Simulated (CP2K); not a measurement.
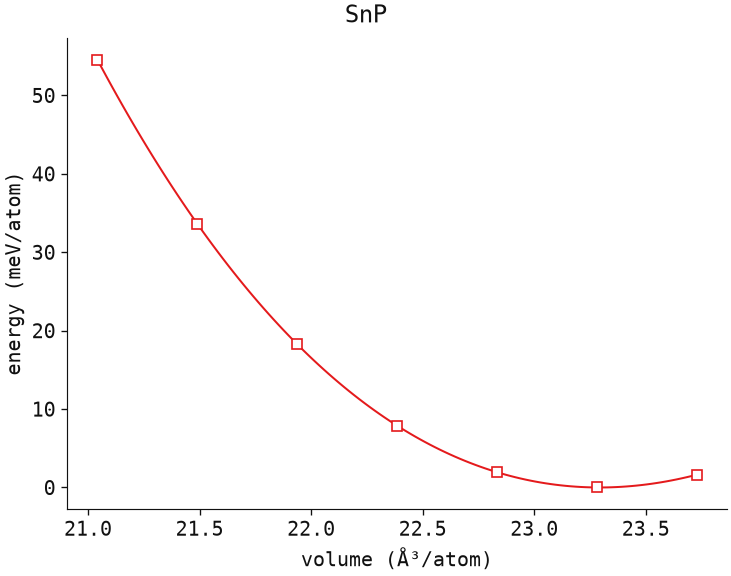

The plot gives the computed energy against volume for SnP, space group I4mm (No. 107).

The given structure:
```xyz
2
Lattice="4.0727 0.0000 0.0000 0.4508 4.0477 0.0000 -2.2618 -2.0238 2.7158" Properties=species:S:1:pos:R:3 pbc="T T T"
Sn    0.0028    0.0025    0.0000
P     2.5847    2.3128    0.0000
```

Calculation (CP2K 2026.2): DFT in Gaussian orbitals with a plane-wave density, no spin polarisation; energies at scaled volumes of the given cell, shape and fractions fixed, counted from the fit's minimum, third-order Birch-Murnaghan fit. Level: PBE.

| setting | value |
| --- | --- |
| k mesh | 10×10×10 |
| occupations | Fermi–Dirac |
| smearing width | 0.05 eV |
| potentials | GTH PBE with UZH TZVP basis |
| density cutoff | 6123 eV |
| program settings | ngrids 5, basis sets Sn TZVP-MOLOPT-PBE-GTH-q4, basis sets P TZVP-MOLOPT-PBE-GTH-q5, cutoff ry 450 Ry, rel cutoff ry 60 Ry |

From this curve and the settings, what does the calculation give for the pressure at the same points?

The pressure falls from 8.56 GPa at volume 21.04 Å³/atom to −1.17 GPa at 23.73 Å³/atom, and changes sign near 23.29 Å³/atom.

```csv
volume (Å³/atom),pressure (GPa)
21.04,8.56
21.49,6.46
21.94,4.57
22.38,2.89
22.83,1.39
23.28,0.04
23.73,-1.17
```

Keep in mind: shape and atomic fractions are frozen while scaling, which makes layered, chain and framework solids too stiff.

Run time: the PBE equation of state behind this (2 atoms in its input) took 2.9 min (wall time) on one thread of Arm Neoverse V1. The host was shared, so the time is rough.
